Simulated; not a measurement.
Ni3Si: single-point calculation

The run: single-point calculation of Ni3Si (4 atoms in the cell). Method and program: DFT, PBE, plane waves, PAW, spin-polarised.

The structure derives from an entry of the Crystallography Open Database. Some settings of this run were made unusual or wrong on purpose.

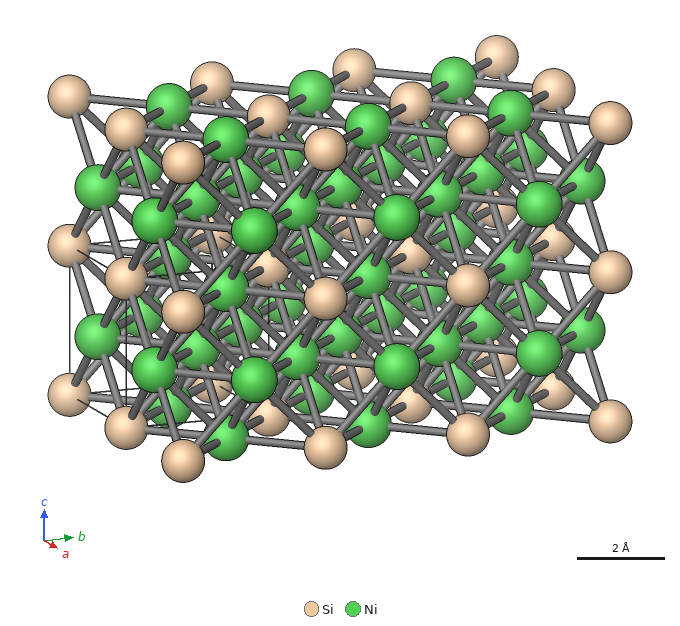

**Figure 1.** The structure as given in the input (ball-and-stick view of the cell of the calculation, repeated 2 × 3 × 2, seen slightly off an axis). An atom can appear more than once, as a periodic image.

Input file:
```yaml
crystal:
  lattice:
    - [3.5511006308, 0.0, 0.0]
    - [0.0, 3.5511006308, 0.0]
    - [0.0, 0.0, 3.5511006308]
  atoms:
    - { symbol: Si, position: [0.0, 0.0, 0.0] }
    - { symbol: Ni, position: [0.0, 0.5, 0.5], spin: 0.8 }
    - { symbol: Ni, position: [0.5, 0.0, 0.5], spin: 0.8 }
    - { symbol: Ni, position: [0.5, 0.5, 0.0], spin: -0.8 }
basis:
  ecutwfc: 420
  ecutrho_ratio: 4
kpoints:
  mp_grid: { grid: [8, 8, 8] }
hamiltonian:
  xc: pbe
scf:
  occupations: { method: gaussian, width: 0.05 }
  max_iter: 75
output:
  forces: true
  stress: true
magnetization:
  spin_polarized: true
  initial_magnetization: 15
```

Run on 4 threads of Arm Neoverse N1, 24 GiB of memory available, shared host.

Launch command:
```bash
dft run input.yaml --threads 4 --pin off --max-ram 8192MiB --backend cpu --events-out ev --progress --plain --runs-dir out
```

What the program printed:
```
Warning: where an SCF of this run starts from atoms to list the orders of its open shells, Si (site 0, from 0) starts with 2.00 μB on its 3p shell, in the place of the 14.20 μB that the deck gives it: its open shells can hold no more by Hund's first rule. To start from spheres of the given moment, type scf.initial_density.shell_occupations: []
Engine: dft, aarch64-unknown-linux-gnu
Pseudopotentials: kind: paw
Pseudopotential: Si, paw, valence charge 4, recommended cutoff 420 eV (normal), Si.paw
Pseudopotential: Ni, paw, valence charge 18, recommended cutoff 420 eV (normal), Ni.paw
Functional definition: PBE
  parameter kappa = 0.804
  parameter beta = 0.06672455060314922
  exchange = pbe_x(kappa = kappa, mu = beta*pi^2/3)
  correlation = pbe_c(beta = beta)
Crystal: 4 atoms, lattice volume = 44.781 Å³
Basis set: ecut = 420 eV, 895 PW (Γ), exchange–correlation on 48×48×48 points (8 copies of the dense FFT grid, shifted against one another)
Bands: 45, of which v1, the nominal top of the filled ones, is band 29 counted from 1 (28 counted from 0)
Symmetry: 16 space group operations
Space group: P4/mmm (ITA 123), of the structure as read, at distance tolerance 3.6e-5 Å
Magnetic group: BNS 123.339 (UNI 999), of the structure as read, at distance tolerance 3.6e-5 Å
k-points: 75 of 512
Non-local potential: Si, projectors of the file, l = 0: 2, l = 1: 2, l = 2: 2
Non-local potential: Ni, projectors of the file, l = 0: 3, l = 1: 2, l = 2: 3, l = 3: 1
PAW form: soft (Blöchl's): semilocal exchange-correlation on the pseudo side does not see the compensation charge
PAW one-centre angular grid: Si, 110 points (default); XC on 64 Gauss nodes
PAW one-centre angular grid: Ni, 590 points (default); XC on 64 Gauss nodes
Initial density: superposition of atomic densities (chi_scale 0.1, normalization cell)
Starting moments: Σ|m| = 16.6 μB on 4 of 4 sites
Initial wavefunctions: pseudopotential atomic-orbital guess
Functional: x = pbe(κ = 0.804, μ = 0.2195149727645171), c = pbe(β = 0.06672455060314922)
iter 1 solved again at ethr=2.41e-3 eV; its pass at ethr=3.10e-3 eV (dr2=1.40e0 eV) is discarded
SCF iter   1: F=—  HF=-18152.664940 eV  |F-HF|=—  |Δ(HF+E_count)|=         —  Δρ=1.13e-1 (↑1.13e-1 ↓8.57e-2)  dr2=1.41e0  dr2_m=3.60e0  M=0.002 μB ∫|m|=0.484 μB  β_m=0.30  ethr=2.41e-3  ⟨swp⟩=1.3  Hψ=35842  notcnv=0
Mixer restart at iter 1: flushing history
preconditioner: auto → Kerker (q_TF=auto, 2.848 Å⁻¹)  [metal: Δε(μ)=0.000 eV  Ē_g=13.231 eV  σ=0.050 eV  W_gap=0.01  n_scr=18 (ndim 8)  ℏωp=32.4 eV  f_vac=0.000  D(μ)=2.84/eV (n_scr^D=26)]
spin=Collinear: Kerker preconditioning applied to the charge; magnetization (m = ρ↑ − ρ↓) channel mixes plain (no charge-response kernel on spin).
SCF iter   2: F=—  HF=-18153.205187 eV  |F-HF|=—  |Δ(HF+E_count)|=   5.40e-1  Δρ=7.58e-2 (↑6.70e-2 ↓7.58e-2)  dr2=7.62e-1  dr2_m=1.92e0  M=-0.016 μB ∫|m|=0.386 μB  β_m=0.52  ethr=2.41e-3  ⟨swp⟩=2.8  Hψ=11145  notcnv=0
SCF iter   3: F=—  HF=-18155.649782 eV  |F-HF|=—  |Δ(HF+E_count)|=    2.44e0  Δρ=3.84e-2 (↑3.61e-2 ↓3.84e-2)  dr2=3.87e-1  dr2_m=5.14e-1  M=-0.022 μB ∫|m|=0.241 μB  β_m=0.76  ethr=1.31e-3  ⟨swp⟩=2.5  Hψ=11357  notcnv=0  defer=874
SCF iter   4: F=—  HF=-18156.862378 eV  |F-HF|=—  |Δ(HF+E_count)|=    1.21e0  Δρ=2.39e-2 (↑2.39e-2 ↓1.66e-2)  dr2=5.68e-1  dr2_m=7.36e-3  M=-0.017 μB ∫|m|=0.053 μB  β_m=0.80  ethr=6.68e-4  ⟨swp⟩=2.7  Hψ=10356  notcnv=0  defer=879
SCF iter   5: F=—  HF=-18156.751272 eV  |F-HF|=—  |Δ(HF+E_count)|=   1.11e-1  Δρ=4.37e-3 (↑3.42e-3 ↓4.37e-3)  dr2=1.18e-2  dr2_m=1.80e-4  M=-0.005 μB ∫|m|=0.014 μB  β_m=0.90  ethr=6.68e-4  ⟨swp⟩=2.5  Hψ=10510  notcnv=0  defer=882
SCF iter   6: F=—  HF=-18156.762191 eV  |F-HF|=—  |Δ(HF+E_count)|=   1.09e-2  Δρ=4.29e-3 (↑3.66e-3 ↓4.29e-3)  dr2=1.75e-2  dr2_m=7.12e-5  M=-0.003 μB ∫|m|=0.006 μB  β_m=0.90  ethr=2.04e-5  ⟨swp⟩=2.0  Hψ=12193  notcnv=0  defer=882
SCF iter   7: F=—  HF=-18156.760473 eV  |F-HF|=—  |Δ(HF+E_count)|=   1.72e-3  Δρ=2.04e-3 (↑1.57e-3 ↓2.04e-3)  dr2=3.83e-3  dr2_m=5.19e-5  M=-0.003 μB ∫|m|=0.004 μB  β_m=0.86  ethr=2.04e-5  ⟨swp⟩=2.0  Hψ=9971  notcnv=0  defer=882
SCF iter   8: F=—  HF=-18156.759918 eV  |F-HF|=—  |Δ(HF+E_count)|=   5.56e-4  Δρ=2.88e-4 (↑2.88e-4 ↓1.22e-4)  dr2=1.90e-5  dr2_m=1.07e-5  M=-0.001 μB ∫|m|=0.003 μB  β_m=0.93  ethr=6.60e-6  ⟨swp⟩=2.0  Hψ=8830  notcnv=0  defer=882
SCF iter   9: F=—  HF=-18156.759910 eV  |F-HF|=—  |Δ(HF+E_count)|=   7.96e-6  Δρ=8.32e-5 (↑3.30e-5 ↓8.32e-5)  dr2=4.88e-6  dr2_m=3.85e-7  M=-0.000 μB ∫|m|=0.001 μB  β_m=0.96  ethr=3.27e-8  ⟨swp⟩=2.1  Hψ=10390  notcnv=0  defer=882
SCF iter  10: F=—  HF=-18156.759909 eV  |F-HF|=—  |Δ(HF+E_count)|=   9.87e-7  Δρ=1.28e-5 (↑1.28e-5 ↓8.40e-6)  dr2=1.70e-7  dr2_m=3.02e-9  M=-0.000 μB ∫|m|=0.000 μB  β_m=0.97  ethr=8.41e-9  ⟨swp⟩=1.7  Hψ=7967  notcnv=0  defer=882
SCF iter  11: F=—  HF=-18156.759909 eV  |F-HF|=—  |Δ(HF+E_count)|=   1.11e-7  Δρ=1.21e-5 (↑1.21e-5 ↓1.05e-5)  dr2=1.78e-7  dr2_m=3.54e-10  M=-0.000 μB ∫|m|=0.000 μB  β_m=0.95  ethr=2.93e-10  ⟨swp⟩=1.2  Hψ=6840  notcnv=0  defer=882
SCF iter  12: F=—  HF=-18156.759909 eV  |F-HF|=—  |Δ(HF+E_count)|=   1.00e-8  Δρ=3.42e-6 (↑3.42e-6 ↓2.86e-6)  dr2=1.41e-8  dr2_m=1.07e-10  M=-0.000 μB ∫|m|=0.000 μB  β_m=0.96  ethr=2.93e-10  ⟨swp⟩=1.5  Hψ=7384  notcnv=0  defer=882
SCF iter  13: F=-18156.759909 eV  HF=-18156.759909 eV  |F-HF|=7.65e-9  |Δ(HF+E_count)|=  9.39e-10  Δρ=2.48e-6 (↑2.42e-6 ↓2.48e-6)  dr2=8.58e-9  dr2_m=1.22e-12  M=-0.000 μB ∫|m|=0.000 μB  ethr=2.42e-11  ⟨swp⟩=2.0  Hψ=18534  notcnv=0
SCF 1 converged in 13 iterations: F = -18156.759909 eV  dr2 = 8.58e-9
  greatest PAW one-centre occupation: 1.001 electrons in one spin orbital (limit 2), on the Ni atom at site 1 (counted from 0), in its partial waves of l = 1
```

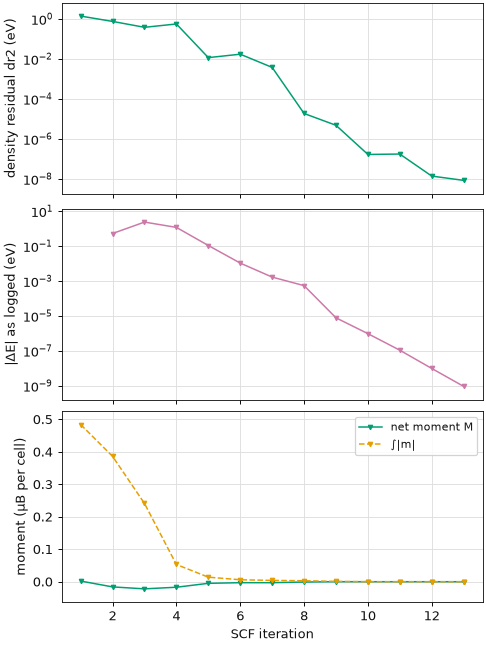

**Figure 2.** Convergence of the self-consistent field: density residual dr2, size of the energy change and magnetic moment against the SCF iteration. The residual falls almost steadily, with no more than small rises. The net moment stays at 0.0 μB per cell, and ∫|m| falls to zero.

```
WARN: the starting moments were not kept: the SCF closed with an absolute magnetisation of 2.0e-6 μB, where they sum to 16.6 μB in size (4 sites). That is at most 0.1 of that sum. Measured as dr2_m measures the in/out step, that magnetisation stands 3.0e-12 eV from none, at or under the dr2_threshold of 1.0e-7 eV: it is no larger than a step whose dr2_m would equal this threshold. The system may hold no moment; this SCF shows only that its start led to no more than that. To try another start: raise the starting moments (crystal.atoms[].spin, magnetization.per_species, magnetization.initial_magnetization, or on a non-collinear deck that types none of these the spinor_matrix: blocks that start its atoms; where the total moment is fixed, keep their sum and leave initial_magnetization as it is; typed ones take the place of any that the run laid by itself, positive ones on a crystal's lanthanoids without a Hubbard term where scf.initial_density.shell_occupations: [] is typed) or, if the notice of its spin-set hold's release reads "site moments contracting" or "site moments show no strong build", lengthen the hold (scf.mixing.spin_hold: { on: { confirm: 4 } }). Each may lead to a state that holds a moment. A second SCF, from the converged charge density, with the starting moments and any scf.initial_density.shell_occupations laid on it anew, would have followed, and was not run: the deck does not ask for one (magnetization.retry_lost_moments is false, the default). To let it run, set magnetization.retry_lost_moments: true and run the deck again, where that key's refused combinations let it; where memory then withholds it, that run's warning says so.
SCF converged after 13 iterations
Magnetization: -0.0000 μB (29.0000 up, 29.0000 down)
Absolute magnetization: 0.0000 μB (∫|ρ↑−ρ↓|, with the PAW one-centre terms)
Spin contamination: 0.0000 ħ² per cell (⟨S²⟩ above its minimum at these occupations)
Per-site moments (μB) at R_I (Å): [(-2.8127242163861302e-8, 1.035790526394734), (-5.610758302102848e-7, 1.035790526394734), (-5.610758305040307e-7, 1.035790526394734), (-2.35878217659198e-7, 1.035790526394734)]
Free energy (F): -18156.759909 eV
Harris-Foulkes:  -18156.759909 eV  (|F-HF|=7.65e-9)
Internal energy: -18156.757462 eV  (E = F + TS)
E sigma→0 (E₀):  -18156.758685 eV
Entropy (-TS):   -0.002447 eV (-0.612 meV/atom)
Fermi energy:    16.689807 eV
--- Per-component energies (eV) ---
  E_band       = -885.891574
  E_kinetic    = 892.566787
  E_local      = -11802.653595  (includes V_loc(G=0)·N_el)
  E_nonlocal   = 1933.025679
  E_hartree    = 5026.659159
  E_xc         = -311.554969
  E_vxc        = -377.566910  (∫ρ·V_xc dr)
  E_paw        = -5405.048297  (= ΣΔE_a)
  E_vpaw       = -1584.584102  (= ΣTr[D̂ρ^β])
  E_aug_tail   = 0.001398  (compensation charges beyond the density's cutoff)
  E_ewald      = -8489.753623
  E_smearing   = -0.002447  (= −TS)
  E_closure    = -0.000000  (closes the sum)
  Σ components = -18156.759909   (vs F -18156.759909, Δ=0.00e0)
--- Forces (eV/Å), atoms counted from 1 ---
  atom   1  Si    -0.00000000    -0.00000000     0.00000000
  atom   2  Ni     0.00000000     0.00000000     0.00000000
  atom   3  Ni    -0.00000000     0.00000000     0.00000000
  atom   4  Ni     0.00000000     0.00000000     0.00000000
  max |Σ_I F_I| component: 6.27e-29 eV/Å
--- Stress (GPa, compression-positive) ---
       -7.435651       0.000000       0.000000
        0.000000      -7.435651       0.000000
        0.000000       0.000000      -7.435640
  P = ⅓ Tr σ = -7.4356 GPa (-74.356 kbar)
--- Band table (eV; the first three rows and the last of 150) ---
  k-point 0 ↑: bands = ["-86.4103", "-86.3803", "-86.3802", "-46.8749", "-46.8749", "-46.8749", "-46.8282", "-46.8282", "-46.8282", "-46.6749", "-46.6749", "-46.6749", "5.0031", "12.0044", "12.8297", "12.8297", "13.3296", "13.3296", "13.3296", "15.2274", "15.2274", "15.2274", "15.7994", "15.7994", "15.7994", "16.1054", "16.1054", "16.4170", "16.7280", "16.7280", "16.7281", "21.1357", "22.8100", "22.8100", "26.9116", "26.9116", "26.9116", "30.3491", "30.3491", "30.3491", "30.3904", "30.3904", "30.3904", "34.4487", "36.9103"]
  k-point 1 ↑: bands = ["-86.4093", "-86.3813", "-86.3802", "-46.8726", "-46.8726", "-46.8718", "-46.8290", "-46.8290", "-46.8284", "-46.6786", "-46.6765", "-46.6765", "5.1799", "12.0021", "12.5798", "12.9535", "13.3097", "13.3097", "13.3798", "14.9187", "14.9187", "15.1730", "15.3389", "15.9403", "15.9403", "16.0938", "16.1078", "16.3460", "16.7282", "17.0634", "17.0634", "21.4810", "22.7827", "23.4063", "26.3079", "26.3079", "26.5076", "29.1534", "29.1534", "29.5989", "30.3286", "32.6545", "32.6545", "35.0056", "37.2861"]
  k-point 2 ↑: bands = ["-86.4065", "-86.3841", "-86.3802", "-46.8662", "-46.8662", "-46.8636", "-46.8314", "-46.8314", "-46.8289", "-46.6879", "-46.6804", "-46.6804", "5.6923", "11.2270", "12.5465", "13.2375", "13.2375", "13.2920", "13.5160", "14.6417", "14.6417", "14.9184", "15.0265", "15.8124", "15.8124", "15.8950", "16.0646", "16.1856", "16.7287", "18.0116", "18.0116", "21.6467", "22.7061", "24.5339", "24.6659", "24.6659", "26.5909", "28.2536", "29.5503", "29.5503", "30.2777", "34.7904", "34.7904", "35.7185", "37.2980"]
  k-point 74 ↓: bands = ["-86.3902", "-86.3902", "-86.3902", "-46.8978", "-46.8978", "-46.8977", "-46.8174", "-46.7814", "-46.7814", "-46.7814", "-46.6450", "-46.6450", "8.7104", "12.5885", "12.5885", "12.5885", "13.0618", "13.0618", "13.0618", "14.5999", "14.6000", "14.6000", "15.3246", "15.3247", "15.3247", "15.5210", "15.5210", "16.2825", "16.5022", "16.5022", "16.5022", "17.7481", "20.5164", "20.5164", "20.5164", "32.8819", "32.8819", "33.1321", "33.1321", "33.1321", "37.4824", "37.4824", "37.4824", "37.5410", "37.5410"]
```

Outcome:

| quantity | value |
| --- | --- |
| outcome | converged |
| space group (tolerance 0.01 Å) | Pm-3m (221) |
| electrons treated | 58 |
| free energy | −18156.7599 eV |
| Fermi energy | 16.690 eV |
| net moment of the cell | 0.00 μB |
| integrated absolute moment | 0.00 μB |
| pressure | −7.44 GPa |
| largest force (length of the vector) | under 0.001 eV/Å |
| wall time | 26 s (CPU time 99 s) |
| peak memory | 0.62 GiB |

Remarks:

This input holds a deliberate fault: a spin that needn't suit the system (`magnetization`). It hardly changed the energy here: the run converged to that of the sound run within 1 meV per atom. The program warns: starting moments were lost or changed.
